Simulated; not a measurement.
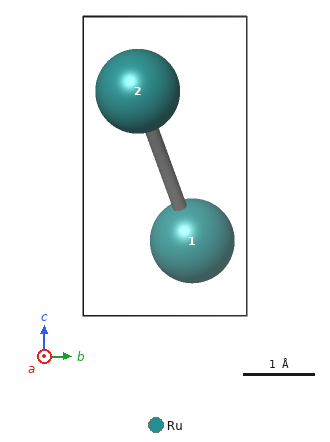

*The input geometry (ball-and-stick view of the cell of the calculation, along the a axis; atoms are numbered from 1 in the order of the input).*

Near neighbours in the crystal (not all of them lie inside the picture): Ru has 12 Ru at 2.62 to 2.67 Å.

# Geometry relaxation, with input and output: Ru

System: Ru (2 atoms in the cell).
Method: DFT LDA, scalar-relativistic, plane waves, PAW, no spin polarisation.

The structure derives from an entry of the Crystallography Open Database. Figures and captions count atoms from 1; the log counts them from 0 in places.

**Output**
```
Engine: dft, x86_64-unknown-linux-gnu
Pseudopotentials: kind: paw
Pseudopotential: Ru, paw, valence charge 16, recommended cutoff 420 eV (normal), Ru.paw
Functional definition: SPW92
  exchange = slater_x
  correlation = pw_c
Crystal: 2 atoms, lattice volume = 26.158 Å³
Basis set: ecut = 420 eV, 537 PW (Γ)
Bands: 20, of which v1, the nominal top of the filled ones, is band 16 counted from 1 (15 counted from 0)
Symmetry: 24 space group operations
Space group: P63/mmc (ITA 194), of the structure as read, at distance tolerance 3.0e-5 Å
k-points: 222 of 3240
Non-local potential: Ru, projectors of the file, l = 0: 3, l = 1: 2, l = 2: 2, l = 3: 1
PAW form: soft (Blöchl's): semilocal exchange-correlation on the pseudo side does not see the compensation charge
PAW frozen core: Ru, regenerated for the run's functional, and the local potential with it (the file was generated under x = pbe(κ = 0.804, μ = 0.2195149727645171), c = pbe(β = 0.06672455060314922))
PAW one-centre angular grid: Ru, 590 points (default); XC on 64 Gauss nodes
Initial density: superposition of atomic densities (neutral atoms: chi_scale 0, normalization atom), corrected by the library's trained network
Initial wavefunctions: pseudopotential atomic-orbital guess
Functional: x = slater, c = lda
SCF iter   1: F=—  HF=-11516.595084 eV  |F-HF|=—  |Δ(HF+E_count)|=         —  Δρ=1.01e-2  dr2=1.15e-2  ethr=1.77e-3  ⟨swp⟩=5.0  Hψ=17282  notcnv=0
preconditioner: auto → none  [metal: Δε(μ)=0.001 eV  Ē_g=6.156 eV  σ=0.100 eV  W_gap=0.01  n_scr=8 (ndim 8)  ℏωp=29.0 eV  f_vac=0.000  D(μ)=1.71/eV (n_scr^D=22)  sad-step TF]
SCF iter   2: F=—  HF=-11516.593955 eV  |F-HF|=—  |Δ(HF+E_count)|=   1.13e-3  Δρ=5.42e-3  dr2=2.96e-3  ethr=3.60e-5  ⟨swp⟩=2.9  Hψ=8532  notcnv=0
SCF iter   3: F=—  HF=-11516.593616 eV  |F-HF|=—  |Δ(HF+E_count)|=   3.39e-4  Δρ=3.45e-4  dr2=1.23e-5  ethr=9.23e-6  ⟨swp⟩=2.0  Hψ=6100  notcnv=0
SCF iter   4: F=—  HF=-11516.593625 eV  |F-HF|=—  |Δ(HF+E_count)|=   9.45e-6  Δρ=8.28e-5  dr2=8.98e-7  ethr=3.84e-8  ⟨swp⟩=2.0  Hψ=7961  notcnv=0
iter 5 did not close the SCF: its close was put off for the readings that it lacked (scf_convergence_deferred on its scf_iter line)
SCF iter   5: F=-11516.593625 eV  HF=-11516.593625 eV  |F-HF|=1.88e-8  |Δ(HF+E_count)|=   3.63e-7  Δρ=1.68e-5  dr2=2.78e-8  ethr=2.81e-9  ⟨swp⟩=2.0  Hψ=7866  notcnv=0
SCF iter   6: F=-11516.593625 eV  HF=-11516.593625 eV  |F-HF|=8.62e-10  |Δ(HF+E_count)|=   1.06e-8  Δρ=4.65e-6  dr2=2.03e-9  ethr=8.69e-11  ⟨swp⟩=6.1  Hψ=27579  notcnv=0
SCF 1 converged in 6 iterations: F = -11516.593625 eV  dr2 = 2.03e-9
  greatest PAW one-centre occupation: 0.999 electrons in one spin orbital (limit 2), on the Ru atom at site 1 (counted from 0), in its partial waves of l = 0
relax step   1: F+E_penalty+E_count = -11516.59362545 eV  Δ(F+E_penalty+E_count) = +0.000e0 eV  max|allowed force component| = 2.776e-17 eV/Å  Δτ_max = 0.0000 Å  P = +0.143 GPa  Ω = 26.158 Å³  (6 SCF iters, dr2 threshold 1.00e-7 eV, accepted)
Crystal: 2 atoms, lattice volume = 26.181 Å³
Initial density: handed on by an earlier stage of this run
Initial wavefunctions: those handed on with the density
iter 1 solved again at ethr=1.52e-8 eV; its pass at ethr=3.10e-3 eV (dr2=4.86e-6 eV) is discarded
SCF iter   1: F=—  HF=-11516.593633 eV  |F-HF|=—  |Δ(HF+E_count)|=         —  Δρ=1.21e-4  dr2=2.05e-6  ethr=1.52e-8  ⟨swp⟩=3.2  Hψ=23613  notcnv=0
preconditioner: auto → none  [metal: Δε(μ)=0.014 eV  Ē_g=6.135 eV  σ=0.100 eV  W_gap=0.08  n_scr=8 (ndim 8)  ℏωp=29.0 eV  f_vac=0.000  D(μ)=1.72/eV (n_scr^D=22)]
SCF iter   2: F=—  HF=-11516.593632 eV  |F-HF|=—  |Δ(HF+E_count)|=   5.20e-7  Δρ=5.13e-5  dr2=2.56e-7  ethr=6.42e-9  ⟨swp⟩=2.1  Hψ=5965  notcnv=0
iter 3 did not close the SCF: its close was put off for the readings that it lacked (scf_convergence_deferred on its scf_iter line)
SCF iter   3: F=-11516.593632 eV  HF=-11516.593632 eV  |F-HF|=5.38e-9  |Δ(HF+E_count)|=   3.91e-8  Δρ=1.03e-5  dr2=1.44e-8  ethr=7.99e-10  ⟨swp⟩=1.5  Hψ=6040  notcnv=0
iter 4 did not close the SCF: its close was put off for the readings that it lacked (scf_convergence_deferred on its scf_iter line)
SCF iter   4: F=-11516.593632 eV  HF=-11516.593632 eV  |F-HF|=7.28e-12  |Δ(HF+E_count)|=   1.59e-9  Δρ=1.59e-6  dr2=1.45e-10  ethr=4.49e-11  ⟨swp⟩=2.0  Hψ=6204  notcnv=0
iter 5 did not close the SCF: its close was put off for the readings that it lacked (scf_convergence_deferred on its scf_iter line)
SCF iter   5: F=-11516.593632 eV  HF=-11516.593632 eV  |F-HF|=3.64e-12  |Δ(HF+E_count)|=  1.46e-11  Δρ=2.56e-7  dr2=3.60e-12  ethr=1.00e-12  ⟨swp⟩=1.9  Hψ=5170  notcnv=0
SCF iter   6: F=-11516.593632 eV  HF=-11516.593632 eV  |F-HF|=0.00e0  |Δ(HF+E_count)|=    0.00e0  Δρ=3.52e-8  dr2=9.85e-14  ethr=1.00e-12  ⟨swp⟩=4.0  Hψ=18488  notcnv=0
SCF 2 converged in 6 iterations: F = -11516.593632 eV  dr2 = 9.85e-14
relax step   2: F+E_penalty+E_count = -11516.59363197 eV  Δ(F+E_penalty+E_count) = -6.523e-6 eV  max|allowed force component| = 4.163e-17 eV/Å  Δτ_max = 0.0000 Å  P = -0.162 GPa  Ω = 26.181 Å³  energy of the carried Pulay correction = -4.637e-6 eV  (6 SCF iters, dr2 threshold 1.87e-7 eV, accepted)
Crystal: 2 atoms, lattice volume = 26.169 Å³
iter 1 solved again at ethr=2.26e-9 eV; its pass at ethr=3.10e-3 eV (dr2=7.23e-7 eV) is discarded
SCF iter   1: F=—  HF=-11516.593646 eV  |F-HF|=—  |Δ(HF+E_count)|=         —  Δρ=5.05e-5  dr2=3.92e-7  ethr=2.26e-9  ⟨swp⟩=3.2  Hψ=23609  notcnv=0
preconditioner: auto → none  [metal: Δε(μ)=0.009 eV  Ē_g=6.139 eV  σ=0.100 eV  W_gap=0.05  n_scr=8 (ndim 8)  ℏωp=29.0 eV  f_vac=0.000  D(μ)=1.72/eV (n_scr^D=22)]
iter 2 did not close the SCF: its close was put off for the readings that it lacked (scf_convergence_deferred on its scf_iter line)
SCF iter   2: F=-11516.593646 eV  HF=-11516.593646 eV  |F-HF|=8.36e-9  |Δ(HF+E_count)|=   9.77e-8  Δρ=2.17e-5  dr2=4.51e-8  ethr=1.22e-9  ⟨swp⟩=2.0  Hψ=6014  notcnv=0
iter 3 did not close the SCF: its close was put off for the readings that it lacked (scf_convergence_deferred on its scf_iter line)
SCF iter   3: F=-11516.593646 eV  HF=-11516.593646 eV  |F-HF|=8.28e-10  |Δ(HF+E_count)|=   6.16e-9  Δρ=4.64e-6  dr2=2.77e-9  ethr=1.41e-10  ⟨swp⟩=1.4  Hψ=5681  notcnv=0
iter 4 did not close the SCF: its close was put off for the readings that it lacked (scf_convergence_deferred on its scf_iter line)
SCF iter   4: F=-11516.593646 eV  HF=-11516.593646 eV  |F-HF|=5.46e-12  |Δ(HF+E_count)|=  2.47e-10  Δρ=6.09e-7  dr2=2.07e-11  ethr=8.66e-12  ⟨swp⟩=2.0  Hψ=6221  notcnv=0
iter 5 did not close the SCF: its close was put off for the readings that it lacked (scf_convergence_deferred on its scf_iter line)
SCF iter   5: F=-11516.593646 eV  HF=-11516.593646 eV  |F-HF|=1.82e-12  |Δ(HF+E_count)|=  5.46e-12  Δρ=8.24e-8  dr2=4.02e-13  ethr=1.00e-12  ⟨swp⟩=1.1  Hψ=4464  notcnv=0
SCF iter   6: F=-11516.593646 eV  HF=-11516.593646 eV  |F-HF|=3.64e-12  |Δ(HF+E_count)|=  1.82e-12  Δρ=1.31e-8  dr2=1.86e-14  ethr=1.00e-12  ⟨swp⟩=3.2  Hψ=16971  notcnv=0
SCF 3 converged in 6 iterations: F = -11516.593646 eV  dr2 = 1.86e-14
relax step   3: F+E_penalty+E_count = -11516.59364563 eV  Δ(F+E_penalty+E_count) = -1.366e-5 eV  max|allowed force component| = 4.395e-17 eV/Å  Δτ_max = 0.0000 Å  P = -0.002 GPa  Ω = 26.169 Å³  energy of the carried Pulay correction = -2.287e-6 eV  (6 SCF iters, dr2 threshold 1.35e-7 eV, accepted)
Initial wavefunctions: pseudopotential atomic-orbital guess (no wavefunctions were taken with the density)
iter 1 solved again at ethr=1.27e-8 eV; its pass at ethr=3.10e-3 eV (dr2=4.06e-6 eV) is discarded
SCF iter   1: F=—  HF=-11516.593648 eV  |F-HF|=—  |Δ(HF+E_count)|=         —  Δρ=9.73e-7  dr2=4.06e-11  ethr=1.27e-8  ⟨swp⟩=3.1  Hψ=31495  notcnv=0
eigensolver tolerance schedule: the retry pair's looser diagonalisation over-reported the residual by 100019.61 of it (diagonalisation noise at 0.69 of the residual, at the tolerance the schedule requests for it); recorded, not acted on — ethr = c·dr2/N_el stays at c = 1.0e-1
preconditioner: auto → none  [metal: Δε(μ)=0.009 eV  Ē_g=6.138 eV  σ=0.100 eV  W_gap=0.05  n_scr=8 (ndim 8)  ℏωp=29.0 eV  f_vac=0.000  D(μ)=1.72/eV (n_scr^D=22)]
SCF iter   2: F=—  HF=-11516.593649 eV  |F-HF|=—  |Δ(HF+E_count)|=   1.76e-6  Δρ=5.18e-7  dr2=1.80e-11  ethr=1.00e-12  ⟨swp⟩=3.0  Hψ=11525  notcnv=0
iter 3 did not close the SCF: its close was put off for the readings that it lacked (scf_convergence_deferred on its scf_iter line)
SCF iter   3: F=-11516.593649 eV  HF=-11516.593649 eV  |F-HF|=5.46e-12  |Δ(HF+E_count)|=    0.00e0  Δρ=2.21e-7  dr2=1.28e-12  ethr=1.00e-12  ⟨swp⟩=1.0  Hψ=4440  notcnv=0
iter 4 did not close the SCF: its close was put off for the readings that it lacked (scf_convergence_deferred on its scf_iter line)
SCF iter   4: F=-11516.593649 eV  HF=-11516.593649 eV  |F-HF|=0.00e0  |Δ(HF+E_count)|=  1.82e-12  Δρ=8.08e-8  dr2=1.61e-13  ethr=1.00e-12  ⟨swp⟩=1.0  Hψ=4440  notcnv=0
iter 5 did not close the SCF: its close was put off for the readings that it lacked (scf_convergence_deferred on its scf_iter line)
SCF iter   5: F=-11516.593649 eV  HF=-11516.593649 eV  |F-HF|=0.00e0  |Δ(HF+E_count)|=  1.82e-12  Δρ=1.01e-8  dr2=1.60e-14  ethr=1.00e-12  ⟨swp⟩=1.0  Hψ=4440  notcnv=0
iter 6 did not close the SCF: its close was put off for the readings that it lacked (scf_convergence_deferred on its scf_iter line)
SCF iter   6: F=-11516.593649 eV  HF=-11516.593649 eV  |F-HF|=3.64e-12  |Δ(HF+E_count)|=  1.82e-12  Δρ=3.56e-9  dr2=1.69e-15  ethr=1.00e-12  ⟨swp⟩=1.0  Hψ=4440  notcnv=0
SCF iter   7: F=-11516.593649 eV  HF=-11516.593649 eV  |F-HF|=0.00e0  |Δ(HF+E_count)|=  1.82e-12  Δρ=1.59e-9  dr2=2.54e-16  ethr=1.00e-12  ⟨swp⟩=2.0  Hψ=12417  notcnv=0
SCF 4 converged in 7 iterations: F = -11516.593649 eV  dr2 = 2.54e-16
relax step   4: F+E_penalty+E_count = -11516.59364937 eV  Δ(F+E_penalty+E_count) = -3.745e-6 eV  max|allowed force component| = 2.082e-17 eV/Å  Δτ_max = 0.0000 Å  P = -0.002 GPa  Ω = 26.169 Å³  stress off target by 2.41e-3 GPa  SCF on the basis re-selected at this cell (its energy is not comparable with the rows above)  (7 SCF iters)
```

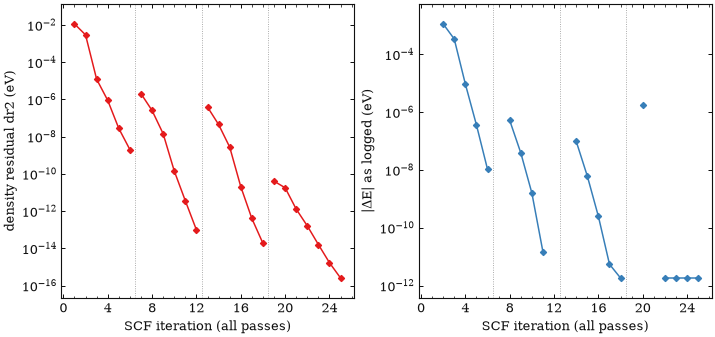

*Convergence of the self-consistent field: density residual dr2 and size of the energy change against the SCF iteration. The dotted lines part the SCF passes of the relaxation: geometry steps, rejected trials and re-solves on a re-selected basis.*

The passes take 6, 6, 6 and 7 iterations.

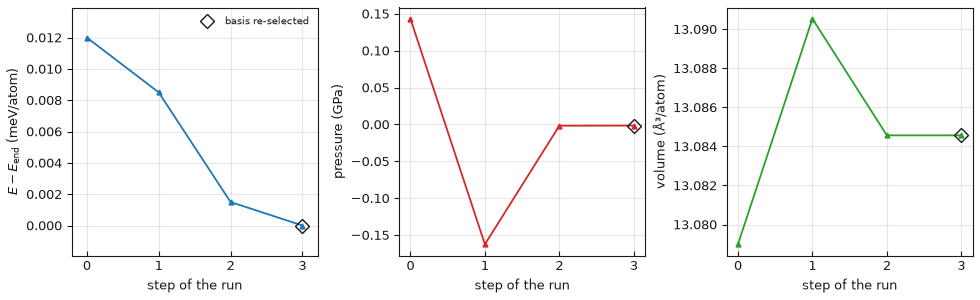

*Progress of the relaxation, step by step (the first geometry is step 0 here and step 1 in the log).*

No atom moves by more than 0.005 Å relative to the cell. The space group stays P6_3/mmc (No. 194). After 2 geometry steps the energy has fallen by next to nothing (0.0 meV per atom). All forces vanish by symmetry, so only the cell relaxes. The pressure goes from 0.14 to 0.00 GPa. A last SCF at the same geometry on a re-selected plane-wave basis shifts the energy by next to nothing (0.0 meV per atom). (Atoms are counted from 1 in the order of the input.)

```
basis re-selected at this cell: Δ(F+E_penalty+E_count) = -3.745e-6 eV, ΔP = +0.000 GPa vs the last step (what re-selecting the basis moved, of the pressure what is left beyond the Pulay correction that the steps carried, after the strain that the cell walked since its last selection, with what the two solves' SCF thresholds leave and, on support functions, any second-order correction that the steps lacked; it is no measure of the basis error at this ecutwfc). This SCF's stress stands 2.41e-3 GPa from its target on what of the cell is left free (relax.cell.stress_tol is 5.00e-2 GPa) and its largest allowed force component is 2.08e-17 eV/Å (relax.f_tol is 5.00e-3 eV/Å): within both
SCF converged after 7 iterations
Free energy (F): -11516.593649 eV
Harris-Foulkes:  -11516.593649 eV  (|F-HF|=0.00e0)
Internal energy: -11516.585051 eV  (E = F + TS)
E sigma→0 (E₀):  -11516.589350 eV
Entropy (-TS):   -0.008599 eV (-4.299 meV/atom)
Fermi energy:    24.288232 eV
--- Per-component energies (eV) ---
  E_band       = -83.454447
  E_kinetic    = 1031.621764
  E_local      = -2448.377815  (includes V_loc(G=0)·N_el)
  E_nonlocal   = 696.752380
  E_hartree    = 782.751560
  E_xc         = -380.363894
  E_vxc        = -479.497741  (∫ρ·V_xc dr)
  E_paw        = -6682.671612  (= ΣΔE_a)
  E_vpaw       = -449.455657  (= ΣTr[D̂ρ^β])
  E_aug_tail   = -0.000500  (compensation charges beyond the density's cutoff)
  E_ewald      = -4517.440304
  E_core_change = 1.143370  (= ΣΔE_core)
  E_smearing   = -0.008599  (= −TS)
  E_closure    = -0.000000  (closes the sum)
  Σ components = -11516.593649   (vs F -11516.593649, Δ=0.00e0)
--- Forces (eV/Å), atoms counted from 1 ---
  atom   1  Ru     0.00000000    -0.00000000     0.00000000
  atom   2  Ru    -0.00000000     0.00000000     0.00000000
  max |Σ_I F_I| component: 4.63e-18 eV/Å
--- Stress (GPa, compression-positive) ---
       -0.001149      -0.000000       0.000000
       -0.000000      -0.001149       0.000000
        0.000000       0.000000      -0.002409
  P = ⅓ Tr σ = -0.0016 GPa (-0.016 kbar)
--- Band table (eV; the first three rows and the last of 222) ---
  k-point 0: bands = ["-48.7762", "-48.5329", "-19.3970", "-18.3308", "-18.3308", "-18.1372", "-18.1372", "-18.0896", "16.0303", "17.7613", "21.5323", "21.5323", "21.7333", "22.2634", "22.2634", "22.8128", "22.8128", "25.5591", "25.5591", "25.6327"]
  k-point 1: bands = ["-48.7703", "-48.5389", "-19.3666", "-18.3261", "-18.3261", "-18.1420", "-18.1420", "-18.1234", "16.1476", "17.8022", "21.4590", "21.4590", "21.6735", "22.1917", "22.1917", "22.9807", "22.9807", "25.2440", "25.5686", "25.5686"]
  k-point 2: bands = ["-48.7533", "-48.5565", "-19.2778", "-18.3124", "-18.3124", "-18.2207", "-18.1558", "-18.1558", "16.4849", "17.9131", "21.3303", "21.3303", "21.5149", "22.0051", "22.0051", "23.3839", "23.3839", "24.2952", "25.5637", "25.5637"]
  k-point 221: bands = ["-48.5141", "-48.5141", "-19.1220", "-19.1220", "-18.8219", "-18.8219", "-18.3126", "-18.3126", "19.3282", "19.3282", "19.9579", "19.9579", "21.4507", "21.4507", "23.0311", "23.0311", "25.6005", "25.6005", "33.0506", "33.0506"]
--- Relaxed structure (3 steps of the walk, 3 accepted, 1 SCFs on fresh bases) ---
  F+E_penalty+E_count = -11516.59364937 eV   max|allowed force component| = 2.082e-17 eV/Å   (the final SCF, on the basis selected at the relaxed cell)
  cell:  # Å, volume = 26.1691 Å³
    - [2.67388558933853, -2.8879530472974932e-11, 0.0]
    - [-1.3369427946442545, 2.3156528471947317, 0.0]
    - [0.0, 0.0, 4.226422868902442]
  atoms:
    - { symbol: Ru, position: [0.3333333333333333, 0.6666666666666666, 0.25] }
    - { symbol: Ru, position: [0.6666666666666665, 0.3333333333333333, 0.7499999999999999] }
```

**Trajectory as extended XYZ (Å, eV, eV/Å), 4 frames, from step=1 to step=4**
```
2
Lattice="2.6728 0.0000 0.0000 -1.3364 2.3147 0.0000 0.0000 0.0000 4.2281" Properties=species:S:1:pos:R:3:forces:R:3 step=1 energy=-11516.59362 pressure_GPa=0.14
Ru    0.0000    1.5431    1.0570    0.0000   0.0000   0.0000
Ru    1.3364    0.7716    3.1711    0.0000   0.0000   0.0000
2
Lattice="2.6747 0.0000 0.0000 -1.3374 2.3164 0.0000 0.0000 0.0000 4.2258" Properties=species:S:1:pos:R:3:forces:R:3 step=2 energy=-11516.59363 pressure_GPa=-0.16
Ru    0.0000    1.5442    1.0564    0.0000   0.0000   0.0000
Ru    1.3374    0.7721    3.1693    0.0000   0.0000   0.0000
2
Lattice="2.6739 0.0000 0.0000 -1.3369 2.3157 0.0000 0.0000 0.0000 4.2264" Properties=species:S:1:pos:R:3:forces:R:3 step=3 energy=-11516.59365 pressure_GPa=-0.00
Ru    0.0000    1.5438    1.0566    0.0000   0.0000   0.0000
Ru    1.3369    0.7719    3.1698    0.0000   0.0000   0.0000
2
Lattice="2.6739 0.0000 0.0000 -1.3369 2.3157 0.0000 0.0000 0.0000 4.2264" Properties=species:S:1:pos:R:3:forces:R:3 step=4 energy=-11516.59365 pressure_GPa=-0.00
Ru    0.0000    1.5438    1.0566    0.0000   0.0000   0.0000
Ru    1.3369    0.7719    3.1698    0.0000   0.0000   0.0000
```

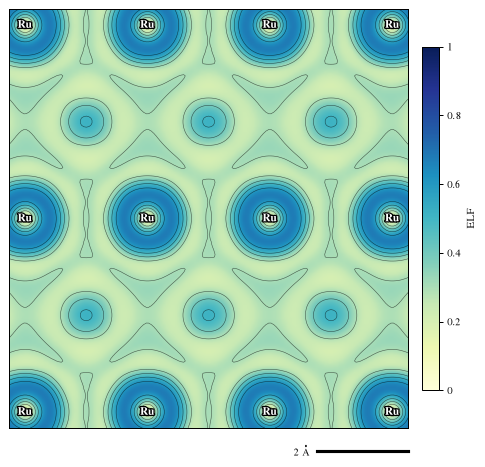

*ELF on the (010) plane of the conventional cell.*

The section cuts through Ru sites. Ru–Ru (2.67 Å): the ELF is about 0.30 at the midpoint (no localised pair between them). The strong features right at Ru lie inside the PAW spheres (semicore, d or f shells) and say nothing about bonding. The fields are those of the smooth PAW valence density.

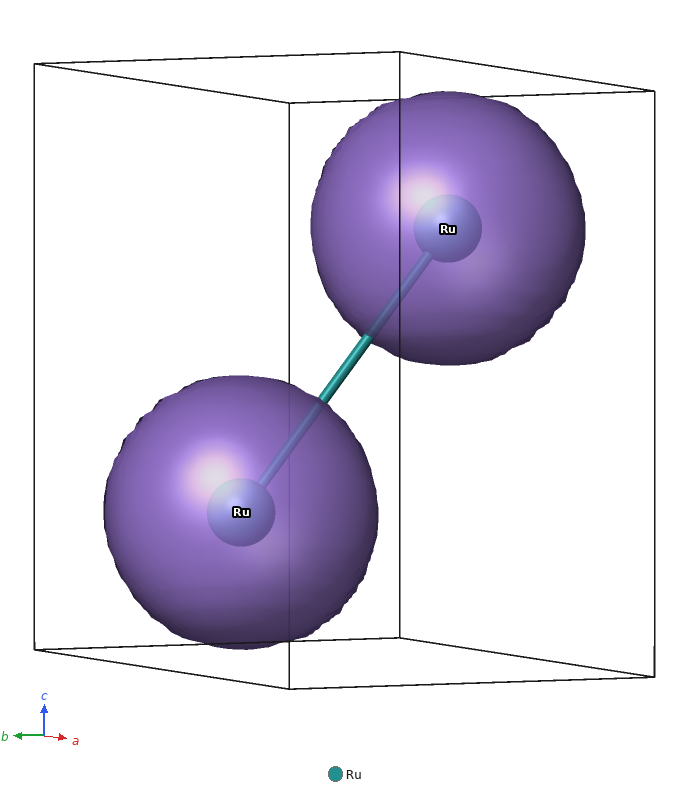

*Isosurface of the valence pseudo-density at 0.8 e/Å³ (purple), seen at an oblique angle. Sticks mark near contacts. The outline is the cell set on symmetry axes.*

At this value the density breaks into separate islands; it holds about 75 % of the electrons treated as valence (semicore included). It is pinched off along the Ru–Ru (2.62 Å) and Ru–Ru (2.67 Å) contacts. On the grid the lowest density along these lines, outside the cores, is 0.46 e/Å³ (Ru–Ru, 2.62 Å) and 0.41 e/Å³ (Ru–Ru, 2.67 Å).

This output came from the following input.

**The input**
```yaml
crystal:
  lattice:
    - [2.6727708253, 0.0, 0.0]
    - [-1.3363854126, 2.3146874332, 0.0]
    - [0.0, 0.0, 4.228147021]
  atoms:
    - { symbol: Ru, position: [0.3333333333, 0.6666666667, 0.25] }
    - { symbol: Ru, position: [0.6666666667, 0.3333333333, 0.75] }
basis:
  ecutwfc: 420
kpoints:
  mp_grid: { grid: [18, 18, 10] }
hamiltonian:
  xc: lda
scf:
  occupations: { method: gaussian, width: 0.1 }
output:
  forces: true
  stress: true
  eigenvalues: true
  write_density: true
  write_potential: true
  elf: true
  volumetric_format: npy
relax:
  adjacent_minimum: "off"
  f_tol: 0.005
  max_steps: 80
  cell: { stress_tol: 0.05 }
```

Command:
```bash
dft run input.yaml --threads 1 --pin off --max-ram 2560MiB --backend cpu --events-out ev --progress --plain --runs-dir out
```

**Results in brief**

- outcome: converged
- space group (tolerance 0.01 Å): P6₃/mmc (194)
- electrons treated: 32
- free energy: −11516.5936 eV
- Fermi energy: 24.288 eV
- gap on the k-point mesh: none (metallic)
- pressure: 0.00 GPa
- final volume: 26.17 Å³
- largest force (length of the vector) at the end: under 0.001 eV/Å
- final cell: a = 2.674 Å, b = 2.674 Å, c = 4.226 Å, α = 90.00°, β = 90.00°, γ = 120.00°
- hardware: 1 thread of AMD EPYC (Zen 5), 24 GiB of memory available, shared host
- wall time: 8 s
- peak memory: 0.44 GiB
